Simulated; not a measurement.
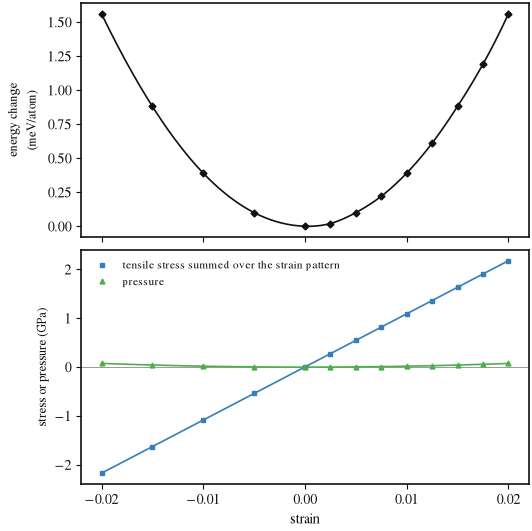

Figure. Energy change, tensile stress summed over the strain pattern and pressure against strain for SnO₂, space group Pa-3 (No. 205).

The points at strain −0.015, −0.005, 0.01 and 0.02 follow from computed ones by symmetry.

The energy change is 1.56 meV/atom at strain −0.0200 and 1.56 meV/atom at 0.0200; the lowest computed point is at strain 0.0000 (0.00 meV/atom). The tensile stress summed over the strain pattern rises from −2.174 GPa at strain −0.0200 to 2.174 GPa at 0.0200, and changes sign near 0.0000. The pressure goes from 0.072 GPa at strain −0.0200 to 0.072 GPa at 0.0200, not monotonically, with a low of −0.004 GPa at 0.0000. The slope of stress against strain at the start, which at zero pressure is the clamped-ion constant C66, is 109 GPa.

How it was computed, with an electronic-structure code: homogeneous strain of a crystal along one Voigt pattern with engineering shear, fractional coordinates fixed, by plane-wave density functional theory with PAW datasets, free energies less that of the undisturbed cell, pressure positive in compression; scalar-relativistic. Level: PBE, no spin polarisation.

wave cutoff 420 eV; k mesh 8×8×8; occupations Gaussian; smearing width 0.05 eV; k shift (0, 0, 0) (mesh steps); start relaxed; strain pattern (0, 0, 0, 0, 0, 1) (xx yy zz yz xz xy with engineering shear).

Starting cell:
```
CELL_PARAMETERS angstrom
5.16980 0.00000 0.00000
0.00000 5.16980 0.00000
0.00000 0.00000 5.16980
ATOMIC_POSITIONS crystal
Sn 0.00000 0.50000 0.50000
Sn 0.50000 0.50000 0.00000
Sn 0.50000 0.00000 0.50000
Sn 0.00000 0.00000 0.00000
O 0.33909 0.16091 0.83909
O 0.16091 0.83909 0.33909
O 0.83909 0.33909 0.16091
O 0.66091 0.66091 0.66091
O 0.33909 0.33909 0.33909
O 0.16091 0.66091 0.83909
O 0.83909 0.16091 0.66091
O 0.66091 0.83909 0.16091
```

Timing: 9 of the runs behind this (PBE single point; inputs of 12 atoms) needed 12 to 54 s of wall time each (median 47 s), on 4 threads of Intel Xeon at 2.5 GHz (Skylake/Cascade Lake). Launch command: `dft run input.yaml --threads 4 --pin off --max-ram 9216MiB --backend cpu --events-out ev --progress --plain --runs-dir out`. The hosts were shared, and the program was a development build.
